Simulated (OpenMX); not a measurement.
# Energy of TiPbO₃ along an even scaling of the cell

System: TiPbO₃ (Pm-3m, 5 atoms in the cell).
Method: Kohn-Sham DFT of a periodic cell, LDA, OpenMX 2013 LDA set, no spin polarisation (OpenMX 3.8.5).

The 7 runs differ only in the geometry, by an even scaling of the cell at fixed fractional positions. The structure derives from a Materials Project entry.

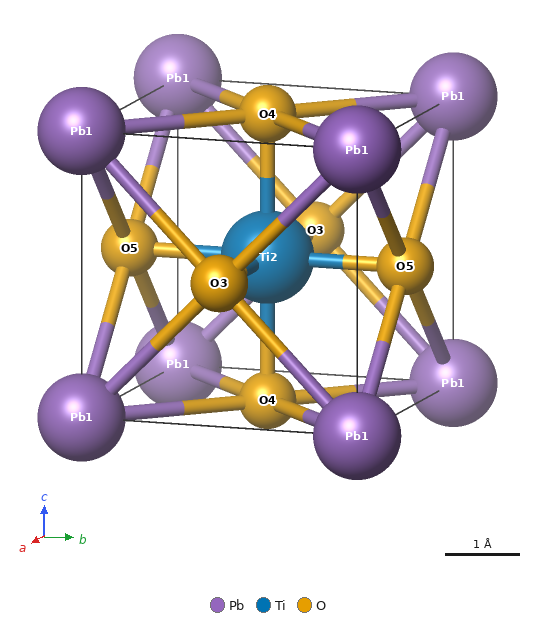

Figure 1. The structure of run 4 (ball-and-stick view of the cell of the calculation, seen slightly off an axis; atoms are numbered from 1 in the order of the input).

**Input of run 4**
```
System.CurrrentDirectory             ./
System.Name                          TiPbO3
DATA.PATH                            ./DFT_DATA13
level.of.stdout                      1
level.of.fileout                     0
Species.Number                       3
<Definition.of.Atomic.Species
  Pb  Pb8.0-s3p2d2           Pb_CA13
  Ti  Ti7.0-s2p2d1           Ti_CA13
  O   O6.0-s2p2              O_CA13
Definition.of.Atomic.Species>

Atoms.Number                         5
Atoms.SpeciesAndCoordinates.Unit     FRAC
<Atoms.SpeciesAndCoordinates
    1  Pb    0.0000000000    0.0000000000    0.0000000000   7.000  7.000
    2  Ti    0.5000000000    0.5000000000    0.5000000000   6.000  6.000
    3  O     0.0000000000    0.5000000000    0.5000000000   3.000  3.000
    4  O     0.5000000000    0.5000000000    0.0000000000   3.000  3.000
    5  O     0.5000000000    0.0000000000    0.5000000000   3.000  3.000
Atoms.SpeciesAndCoordinates>

Atoms.UnitVectors.Unit               Ang
<Atoms.UnitVectors
     3.9690490000    0.0000000000    0.0000000000
     0.0000000000    3.9690490000    0.0000000000
     0.0000000000    0.0000000000    3.9690490000
Atoms.UnitVectors>

scf.XcType                           LDA
scf.SpinPolarization                 off
scf.ElectronicTemperature            580.226
scf.energycutoff                     500.0
scf.maxIter                          100
scf.EigenvalueSolver                 band
scf.Kgrid                            7 7 7
scf.Mixing.Type                      rmm-diisk
scf.Init.Mixing.Weight               0.05
scf.Min.Mixing.Weight                0.001
scf.Max.Mixing.Weight                0.3
scf.Mixing.History                   25
scf.Mixing.StartPulay                8
scf.criterion                        1.0e-8
scf.stress.tensor                    on
MD.Type                              nomd
Band.dispersion                      on
Band.Nkpath                          6
<Band.kpath
   16   0.000000  0.000000  0.000000    0.000000  0.500000  0.000000  G X
   16   0.000000  0.500000  0.000000    0.500000  0.500000  0.000000  X M
   22   0.500000  0.500000  0.000000    0.000000  0.000000  0.000000  M G
   27   0.000000  0.000000  0.000000    0.500000  0.500000  0.500000  G R
   22   0.500000  0.500000  0.500000    0.000000  0.500000  0.000000  R X
   16   0.500000  0.500000  0.000000    0.500000  0.500000  0.500000  M R
Band.kpath>
```

Command:
```bash
openmx TiPbO3.dat -nt 1 > TiPbO3.std
```

Run 5 has the same physical settings and fractional positions; its lattice vectors (Å) are:
```
   3.995335    0.000000    0.000000
   0.000000    3.995335    0.000000
   0.000000    0.000000    3.995335
```

**Results, with one run withheld**

```csv
run,volume per atom (Å³),"free energy per atom, from the lowest run given (meV)",gap on the mesh (eV)
1,11.755,3.18,1.40
2,12.005,0.00,1.42
3,12.255,3.33,1.45
4,12.505,12.51,1.47
5,12.755,?,?
6,13.005,46.07,1.50
7,13.255,69.55,1.50
```

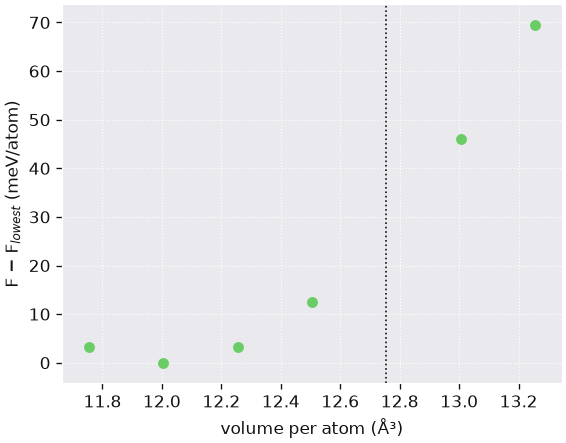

Figure 2. Free energy per atom of the runs given; the dotted line marks run 5.

Estimate the energy of run 5 from the others.

A cubic polynomial in V^(−2/3) (the Birch–Murnaghan form), fitted to the 6 runs given, misses them by at most 0.02 meV per atom. With x = V^(−2/3) − 0.18621 Å⁻², it reads F = 9.7928 − 4252.4 x + 4.6212e+05 x² + 1341.1 x³ (meV per atom). At run 5 it gives 26.92 meV per atom, and the run itself gives 26.94. The fit has its minimum at 11.998 Å³ per atom, where V d²F/dV² gives 200 GPa: the bulk modulus at this level, since symmetry fixes the shape and the positions. The gap on the mesh goes, without turning, from 1.40 eV in run 1 to 1.50 eV in run 7; run 5 has 1.48 eV. These are gaps of this functional on this mesh, which can miss the band edges; they aren't the measured gap.

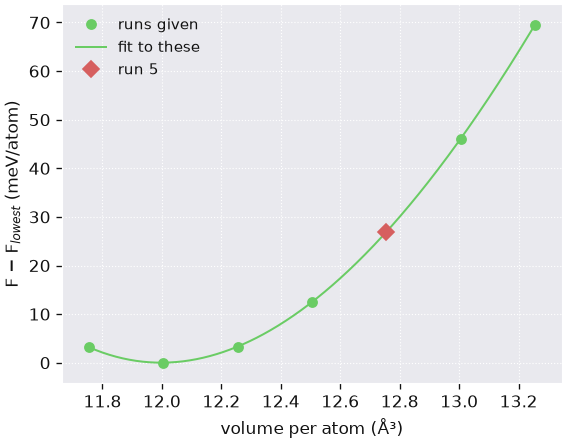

Figure 3. The fit and the withheld run.

**Some lines of the output (run 5)**
```
[...]
  Cell_Volume =    430.383943629925 (Bohr^3)
        Total energy (Hartree) at MD = 1
   kloop=0
   kloop=1
   kloop=171
```

Notes: Points of doubt noted for this run: few d functions beyond semicore. Spin–orbit coupling is left out, which matters for Pb. With a small basis of atomic orbitals these values can differ much from converged plane-wave results.

Wall time of the runs with 5 atoms in the input: LDA single point (6 runs), 2.2 to 2.5 min each; LDA band structure, 2.5 min. They ran on one thread of Arm Neoverse V2. This isn't a like-for-like benchmark. The hosts were shared, so the times are rough.
